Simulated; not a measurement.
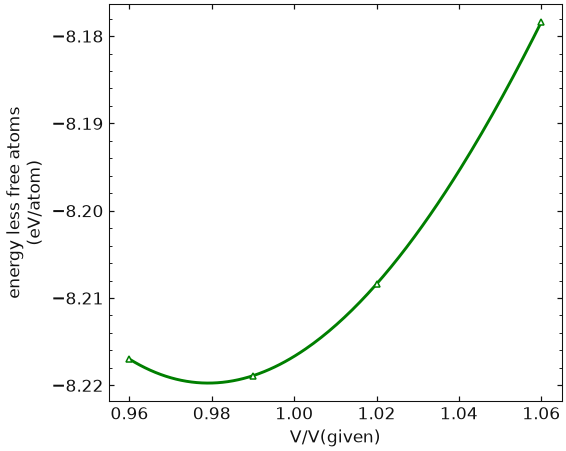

The figure shows the energy less free atoms against V/V(given) for BaTiO₃, space group P4mm (No. 99).

Starting cell:
```xyz
5
Lattice="3.9998 0.0000 0.0000 0.0000 3.9998 0.0000 0.0000 0.0000 4.0180" Properties=species:S:1:pos:R:3 pbc="T T T"
Ba    0.0000    0.0000    0.0000
Ti    1.9999    1.9999    1.9367
O     1.9999    1.9999    0.0643
O     1.9999    0.0000    2.0693
O     0.0000    1.9999    2.0693
```

Calculation: periodic Kohn-Sham DFT of a crystal at fixed atoms, scaled to the stated factor times the given cell; pressure positive in compression, energy less spherical unpolarised free atoms. Level: PBEsol.

```csv
setting,value
method,all-electron LAPW
relativity,scalar
k mesh,7×7×7
occupations,Fermi–Dirac
smearing width,0.08 eV
basis error target,1 (meV/atom)
nucleus,Gaussian
```

V(given) is 12.86 Å³/atom.

From this curve and the settings, what does the calculation give for the pressure at the same points?

The pressure falls from 3.6 GPa at V/V(given) 0.96 to −11.8 GPa at 1.06, and changes sign near 0.98.

```csv
V/V(given),pressure (GPa)
0.96,3.6
0.99,-1.9
1.02,-6.7
1.06,-11.8
```

Limits of the calculation: no spin-orbit coupling on heavy atoms; the atomic fractions, and in a volume scan the shape, are frozen while scaling, which makes layered, chain and framework solids too stiff.

Time and hardware: 4 timed runs behind this (inputs of 5 atoms) took 34 to 49 s of wall time each, on 2 threads of Intel Xeon 6975P-C (Granite Rapids). Launch command: `dft run input.yaml --threads 2 --pin off --max-ram 8192MiB --backend cpu --events-out ev --progress --plain --runs-dir out`. The hosts were shared with other jobs. The program was a development build.
